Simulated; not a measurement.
**ZnIn$_{26}$P$_{27}$: field-gradient calculation (part 2 of 3)**

Continued. System: ZnIn$_{26}$P$_{27}$ (defect cell, 54 atoms in the cell). Method: DFT, PBE, plane waves, PAW, spin-polarised; cutoff 420 eV, 1×1×1 k-mesh, Fermi–Dirac smearing of 0.01 eV, collinear spins. The structure derives from an entry of the Crystallography Open Database. Some settings of this run were made unusual or wrong on purpose.

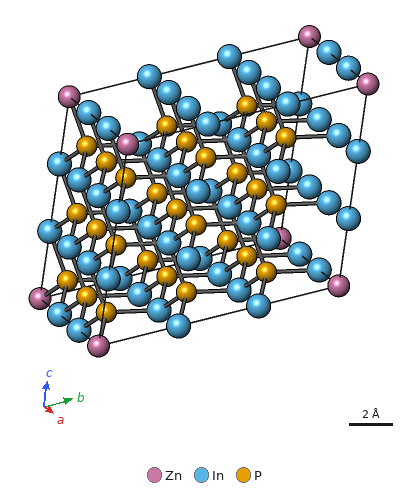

*The structure as given in the input (ball-and-stick view of the cell of the calculation, seen slightly off an axis). An atom can appear more than once, as a periodic image.*

**Output, continued**
```
--- Forces (eV/Å), atoms counted from 1 ---
  atom   1  Zn    -0.00000000    -0.00000000    -0.00000000
  atom   2  In    -0.14346340    -0.14346340     0.18880688
  atom   3  In     0.14346340     0.14346340     0.18880688
  atom   4  In    -0.14346340     0.18880688    -0.14346340
  atom   5  In    -0.02493723     0.02493723     0.02493723
  atom   6  In    -0.18880688     0.14346340    -0.14346340
  atom   7  In     0.14346340     0.18880688     0.14346340
  atom   8  In    -0.18880688    -0.14346340     0.14346340
  atom   9  In    -0.02760880     0.02760880     0.02760880
  atom  10  In     0.18880688    -0.14346340    -0.14346340
  atom  11  In     0.02493723    -0.02493723     0.02493723
  atom  12  In     0.14346340    -0.18880688    -0.14346340
  atom  13  In     0.02493723     0.02493723    -0.02493723
  atom  14  In    -0.02493723    -0.02493723    -0.02493723
  atom  15  In     0.00000000     0.00000000    -0.03900076
  atom  16  In     0.14346340    -0.14346340    -0.18880688
  atom  17  In     0.00000000    -0.03900076     0.00000000
  atom  18  In     0.03900076    -0.00000000    -0.00000000
  atom  19  In     0.18880688     0.14346340     0.14346340
  atom  20  In    -0.14346340    -0.18880688     0.14346340
  atom  21  In     0.02760880    -0.02760880     0.02760880
  atom  22  In    -0.14346340     0.14346340    -0.18880688
  atom  23  In    -0.03900076    -0.00000000    -0.00000000
  atom  24  In     0.00000000     0.03900076     0.00000000
  atom  25  In     0.02760880     0.02760880    -0.02760880
  atom  26  In     0.00000000    -0.00000000     0.03900076
  atom  27  In    -0.02760880    -0.02760880    -0.02760880
  atom  28  P     -0.46282081    -0.46282081    -0.46282081
  atom  29  P      0.00000000    -0.00000000    -0.03227716
  atom  30  P      0.46282081     0.46282081    -0.46282081
  atom  31  P      0.00000000    -0.03227716     0.00000000
  atom  32  P      0.03227716     0.00000000    -0.00000000
  atom  33  P      0.02541046    -0.02541046     0.03925884
  atom  34  P      0.46282081    -0.46282081     0.46282081
  atom  35  P      0.02541046     0.03925884    -0.02541046
  atom  36  P     -0.03925884    -0.02541046    -0.02541046
  atom  37  P     -0.03227716     0.00000000    -0.00000000
  atom  38  P      0.00000000     0.03227716     0.00000000
  atom  39  P     -0.02541046     0.02541046     0.03925884
  atom  40  P      0.00000000    -0.00000000     0.03227716
  atom  41  P      0.00592069     0.00592069     0.00592069
  atom  42  P     -0.00592069    -0.00592069     0.00592069
  atom  43  P     -0.02541046     0.03925884     0.02541046
  atom  44  P     -0.00592069     0.00592069    -0.00592069
  atom  45  P     -0.03925884     0.02541046     0.02541046
  atom  46  P     -0.46282081     0.46282081     0.46282081
  atom  47  P      0.03925884     0.02541046    -0.02541046
  atom  48  P     -0.02541046    -0.03925884    -0.02541046
  atom  49  P      0.03925884    -0.02541046     0.02541046
  atom  50  P      0.00592069    -0.00592069    -0.00592069
  atom  51  P      0.02541046    -0.03925884     0.02541046
  atom  52  P     -0.02541046    -0.02541046    -0.03925884
  atom  53  P      0.02541046     0.02541046    -0.03925884
  atom  54  P     -0.00000000     0.00000000     0.00000000
  max |Σ_I F_I| component: 3.02e-16 eV/Å
--- Stress (GPa, compression-positive) ---
        3.665047       0.000000      -0.000000
        0.000000       3.665047      -0.000000
       -0.000000      -0.000000       3.665047
  P = ⅓ Tr σ = 3.6650 GPa (36.650 kbar)
--- PAW observables at the nuclei: V_zz in 10²¹ V/m², potentials from the cell's mean, atoms counted from 1 ---
  atom   1  Zn V_zz =    -0.000000   η = 0.0000   by run symmetry: forbidden   C_q = -0.0000 MHz
            electrostatic potential = -3942.930470 V   contact ρ = 166604.525441 e/Å³   contact ρ_s (e/Å³): all electrons -0.210588, valence -0.198898
  atom   2  In V_zz =    -1.937459   η = 0.0981   by run symmetry: allowed   C_q = -36.1663 MHz
            electrostatic potential = -7936.412377 V   contact ρ = 1132991.800216 e/Å³   contact ρ_s (e/Å³): all electrons -0.232004, valence -0.227909
  atom   3  In V_zz =    -1.937459   η = 0.0981   by run symmetry: allowed   C_q = -36.1663 MHz
            electrostatic potential = -7936.412377 V   contact ρ = 1132991.800216 e/Å³   contact ρ_s (e/Å³): all electrons -0.232004, valence -0.227909
  atom   4  In V_zz =    -1.937459   η = 0.0981   by run symmetry: allowed   C_q = -36.1663 MHz
            electrostatic potential = -7936.412377 V   contact ρ = 1132991.800216 e/Å³   contact ρ_s (e/Å³): all electrons -0.232004, valence -0.227909
  atom   5  In V_zz =    +0.183428   η = 0.0000   by run symmetry: allowed   C_q = +3.4240 MHz
            electrostatic potential = -7936.304244 V   contact ρ = 1132991.146248 e/Å³   contact ρ_s (e/Å³): all electrons -0.176233, valence -0.172524
  atom   6  In V_zz =    -1.937459   η = 0.0981   by run symmetry: allowed   C_q = -36.1663 MHz
            electrostatic potential = -7936.412377 V   contact ρ = 1132991.800216 e/Å³   contact ρ_s (e/Å³): all electrons -0.232004, valence -0.227909
  atom   7  In V_zz =    -1.937459   η = 0.0981   by run symmetry: allowed   C_q = -36.1663 MHz
            electrostatic potential = -7936.412377 V   contact ρ = 1132991.800216 e/Å³   contact ρ_s (e/Å³): all electrons -0.232004, valence -0.227909
  atom   8  In V_zz =    -1.937459   η = 0.0981   by run symmetry: allowed   C_q = -36.1663 MHz
            electrostatic potential = -7936.412377 V   contact ρ = 1132991.800216 e/Å³   contact ρ_s (e/Å³): all electrons -0.232004, valence -0.227909
  atom   9  In V_zz =    +0.171280   η = 0.0000   by run symmetry: allowed   C_q = +3.1973 MHz
            electrostatic potential = -7936.320152 V   contact ρ = 1132991.511045 e/Å³   contact ρ_s (e/Å³): all electrons -0.154834, valence -0.152364
  atom  10  In V_zz =    -1.937459   η = 0.0981   by run symmetry: allowed   C_q = -36.1663 MHz
            electrostatic potential = -7936.412377 V   contact ρ = 1132991.800216 e/Å³   contact ρ_s (e/Å³): all electrons -0.232004, valence -0.227909
  atom  11  In V_zz =    +0.183428   η = 0.0000   by run symmetry: allowed   C_q = +3.4240 MHz
            electrostatic potential = -7936.304244 V   contact ρ = 1132991.146248 e/Å³   contact ρ_s (e/Å³): all electrons -0.176233, valence -0.172524
  atom  12  In V_zz =    -1.937459   η = 0.0981   by run symmetry: allowed   C_q = -36.1663 MHz
            electrostatic potential = -7936.412377 V   contact ρ = 1132991.800216 e/Å³   contact ρ_s (e/Å³): all electrons -0.232004, valence -0.227909
  atom  13  In V_zz =    +0.183428   η = 0.0000   by run symmetry: allowed   C_q = +3.4240 MHz
            electrostatic potential = -7936.304244 V   contact ρ = 1132991.146248 e/Å³   contact ρ_s (e/Å³): all electrons -0.176233, valence -0.172524
  atom  14  In V_zz =    +0.183428   η = 0.0000   by run symmetry: allowed   C_q = +3.4240 MHz
            electrostatic potential = -7936.304244 V   contact ρ = 1132991.146248 e/Å³   contact ρ_s (e/Å³): all electrons -0.176233, valence -0.172524
  atom  15  In V_zz =    -0.240670   η = 0.5616   by run symmetry: allowed   C_q = -4.4925 MHz
            electrostatic potential = -7936.296217 V   contact ρ = 1132991.128179 e/Å³   contact ρ_s (e/Å³): all electrons -0.128460, valence -0.125863
  atom  16  In V_zz =    -1.937459   η = 0.0981   by run symmetry: allowed   C_q = -36.1663 MHz
            electrostatic potential = -7936.412377 V   contact ρ = 1132991.800216 e/Å³   contact ρ_s (e/Å³): all electrons -0.232004, valence -0.227909
  atom  17  In V_zz =    -0.240670   η = 0.5616   by run symmetry: allowed   C_q = -4.4925 MHz
            electrostatic potential = -7936.296217 V   contact ρ = 1132991.128179 e/Å³   contact ρ_s (e/Å³): all electrons -0.128460, valence -0.125863
  atom  18  In V_zz =    -0.240670   η = 0.5616   by run symmetry: allowed   C_q = -4.4925 MHz
            electrostatic potential = -7936.296217 V   contact ρ = 1132991.128179 e/Å³   contact ρ_s (e/Å³): all electrons -0.128460, valence -0.125863
  atom  19  In V_zz =    -1.937459   η = 0.0981   by run symmetry: allowed   C_q = -36.1663 MHz
            electrostatic potential = -7936.412377 V   contact ρ = 1132991.800216 e/Å³   contact ρ_s (e/Å³): all electrons -0.232004, valence -0.227909
  atom  20  In V_zz =    -1.937459   η = 0.0981   by run symmetry: allowed   C_q = -36.1663 MHz
            electrostatic potential = -7936.412377 V   contact ρ = 1132991.800216 e/Å³   contact ρ_s (e/Å³): all electrons -0.232004, valence -0.227909
  atom  21  In V_zz =    +0.171280   η = 0.0000   by run symmetry: allowed   C_q = +3.1973 MHz
            electrostatic potential = -7936.320152 V   contact ρ = 1132991.511045 e/Å³   contact ρ_s (e/Å³): all electrons -0.154834, valence -0.152364
  atom  22  In V_zz =    -1.937459   η = 0.0981   by run symmetry: allowed   C_q = -36.1663 MHz
            electrostatic potential = -7936.412377 V   contact ρ = 1132991.800216 e/Å³   contact ρ_s (e/Å³): all electrons -0.232004, valence -0.227909
  atom  23  In V_zz =    -0.240670   η = 0.5616   by run symmetry: allowed   C_q = -4.4925 MHz
            electrostatic potential = -7936.296217 V   contact ρ = 1132991.128179 e/Å³   contact ρ_s (e/Å³): all electrons -0.128460, valence -0.125863
  atom  24  In V_zz =    -0.240670   η = 0.5616   by run symmetry: allowed   C_q = -4.4925 MHz
            electrostatic potential = -7936.296217 V   contact ρ = 1132991.128179 e/Å³   contact ρ_s (e/Å³): all electrons -0.128460, valence -0.125863
  atom  25  In V_zz =    +0.171280   η = 0.0000   by run symmetry: allowed   C_q = +3.1973 MHz
            electrostatic potential = -7936.320152 V   contact ρ = 1132991.511045 e/Å³   contact ρ_s (e/Å³): all electrons -0.154834, valence -0.152364
  atom  26  In V_zz =    -0.240670   η = 0.5616   by run symmetry: allowed   C_q = -4.4925 MHz
            electrostatic potential = -7936.296217 V   contact ρ = 1132991.128179 e/Å³   contact ρ_s (e/Å³): all electrons -0.128460, valence -0.125863
  atom  27  In V_zz =    +0.171280   η = 0.0000   by run symmetry: allowed   C_q = +3.1973 MHz
            electrostatic potential = -7936.320152 V   contact ρ = 1132991.511045 e/Å³   contact ρ_s (e/Å³): all electrons -0.154834, valence -0.152364
  atom  28  P  V_zz =    -2.192892   η = 0.0000   by run symmetry: allowed
            electrostatic potential = -1495.552985 V   contact ρ = 16018.164570 e/Å³   contact ρ_s (e/Å³): all electrons +0.041598, valence +0.022976
  atom  29  P  V_zz =    -0.222384   η = 0.5361   by run symmetry: allowed
            electrostatic potential = -1495.348387 V   contact ρ = 16017.613051 e/Å³   contact ρ_s (e/Å³): all electrons +0.022328, valence +0.011912
  atom  30  P  V_zz =    -2.192892   η = 0.0000   by run symmetry: allowed
            electrostatic potential = -1495.552985 V   contact ρ = 16018.164570 e/Å³   contact ρ_s (e/Å³): all electrons +0.041598, valence +0.022976
  atom  31  P  V_zz =    -0.222384   η = 0.5361   by run symmetry: allowed
            electrostatic potential = -1495.348387 V   contact ρ = 16017.613051 e/Å³   contact ρ_s (e/Å³): all electrons +0.022328, valence +0.011912
  atom  32  P  V_zz =    -0.222384   η = 0.5361   by run symmetry: allowed
            electrostatic potential = -1495.348387 V   contact ρ = 16017.613051 e/Å³   contact ρ_s (e/Å³): all electrons +0.022328, valence +0.011912
  atom  33  P  V_zz =    +0.221848   η = 0.2479   by run symmetry: allowed
            electrostatic potential = -1495.342424 V   contact ρ = 16017.424009 e/Å³   contact ρ_s (e/Å³): all electrons +0.012949, valence +0.005942
  atom  34  P  V_zz =    -2.192892   η = 0.0000   by run symmetry: allowed
            electrostatic potential = -1495.552985 V   contact ρ = 16018.164570 e/Å³   contact ρ_s (e/Å³): all electrons +0.041598, valence +0.022976
  atom  35  P  V_zz =    +0.221848   η = 0.2479   by run symmetry: allowed
            electrostatic potential = -1495.342424 V   contact ρ = 16017.424009 e/Å³   contact ρ_s (e/Å³): all electrons +0.012949, valence +0.005942
  atom  36  P  V_zz =    +0.221848   η = 0.2479   by run symmetry: allowed
            electrostatic potential = -1495.342424 V   contact ρ = 16017.424009 e/Å³   contact ρ_s (e/Å³): all electrons +0.012949, valence +0.005942
  atom  37  P  V_zz =    -0.222384   η = 0.5361   by run symmetry: allowed
            electrostatic potential = -1495.348387 V   contact ρ = 16017.613051 e/Å³   contact ρ_s (e/Å³): all electrons +0.022328, valence +0.011912
  atom  38  P  V_zz =    -0.222384   η = 0.5361   by run symmetry: allowed
            electrostatic potential = -1495.348387 V   contact ρ = 16017.613051 e/Å³   contact ρ_s (e/Å³): all electrons +0.022328, valence +0.011912
  atom  39  P  V_zz =    +0.221848   η = 0.2479   by run symmetry: allowed
            electrostatic potential = -1495.342424 V   contact ρ = 16017.424009 e/Å³   contact ρ_s (e/Å³): all electrons +0.012949, valence +0.005942
  atom  40  P  V_zz =    -0.222384   η = 0.5361   by run symmetry: allowed
            electrostatic potential = -1495.348387 V   contact ρ = 16017.613051 e/Å³   contact ρ_s (e/Å³): all electrons +0.022328, valence +0.011912
  atom  41  P  V_zz =    -0.002477   η = 0.0000   by run symmetry: allowed
            electrostatic potential = -1495.300596 V   contact ρ = 16017.390639 e/Å³   contact ρ_s (e/Å³): all electrons +0.009801, valence +0.004644
  atom  42  P  V_zz =    -0.002477   η = 0.0000   by run symmetry: allowed
            electrostatic potential = -1495.300596 V   contact ρ = 16017.390639 e/Å³   contact ρ_s (e/Å³): all electrons +0.009801, valence +0.004644
  atom  43  P  V_zz =    +0.221848   η = 0.2479   by run symmetry: allowed
            electrostatic potential = -1495.342424 V   contact ρ = 16017.424009 e/Å³   contact ρ_s (e/Å³): all electrons +0.012949, valence +0.005942
  atom  44  P  V_zz =    -0.002477   η = 0.0000   by run symmetry: allowed
            electrostatic potential = -1495.300596 V   contact ρ = 16017.390639 e/Å³   contact ρ_s (e/Å³): all electrons +0.009801, valence +0.004644
  atom  45  P  V_zz =    +0.221848   η = 0.2479   by run symmetry: allowed
            electrostatic potential = -1495.342424 V   contact ρ = 16017.424009 e/Å³   contact ρ_s (e/Å³): all electrons +0.012949, valence +0.005942
  atom  46  P  V_zz =    -2.192892   η = 0.0000   by run symmetry: allowed
            electrostatic potential = -1495.552985 V   contact ρ = 16018.164570 e/Å³   contact ρ_s (e/Å³): all electrons +0.041598, valence +0.022976
  atom  47  P  V_zz =    +0.221848   η = 0.2479   by run symmetry: allowed
            electrostatic potential = -1495.342424 V   contact ρ = 16017.424009 e/Å³   contact ρ_s (e/Å³): all electrons +0.012949, valence +0.005942
  atom  48  P  V_zz =    +0.221848   η = 0.2479   by run symmetry: allowed
            electrostatic potential = -1495.342424 V   contact ρ = 16017.424009 e/Å³   contact ρ_s (e/Å³): all electrons +0.012949, valence +0.005942
  atom  49  P  V_zz =    +0.221848   η = 0.2479   by run symmetry: allowed
            electrostatic potential = -1495.342424 V   contact ρ = 16017.424009 e/Å³   contact ρ_s (e/Å³): all electrons +0.012949, valence +0.005942
  atom  50  P  V_zz =    -0.002477   η = 0.0000   by run symmetry: allowed
            electrostatic potential = -1495.300596 V   contact ρ = 16017.390639 e/Å³   contact ρ_s (e/Å³): all electrons +0.009801, valence +0.004644
  atom  51  P  V_zz =    +0.221848   η = 0.2479   by run symmetry: allowed
            electrostatic potential = -1495.342424 V   contact ρ = 16017.424009 e/Å³   contact ρ_s (e/Å³): all electrons +0.012949, valence +0.005942
  atom  52  P  V_zz =    +0.221848   η = 0.2479   by run symmetry: allowed
            electrostatic potential = -1495.342424 V   contact ρ = 16017.424009 e/Å³   contact ρ_s (e/Å³): all electrons +0.012949, valence +0.005942
  atom  53  P  V_zz =    +0.221848   η = 0.2479   by run symmetry: allowed
            electrostatic potential = -1495.342424 V   contact ρ = 16017.424009 e/Å³   contact ρ_s (e/Å³): all electrons +0.012949, valence +0.005942
  atom  54  P  V_zz =    -0.000000   η = 0.0000   by run symmetry: forbidden
            electrostatic potential = -1495.308790 V   contact ρ = 16017.391673 e/Å³   contact ρ_s (e/Å³): all electrons +0.009548, valence +0.004004
--- Band table (eV) ---
```

A run of the calculation behind this (54 atoms in its input) took 38 s on 4 threads of Arm Neoverse V1, with a peak memory of 2.6 GiB. Command: `dft run input.yaml --threads 4 --pin off --max-ram 10240MiB --backend cpu --events-out ev --progress --plain --runs-dir out`. The host was shared with other jobs. The program was a development build.
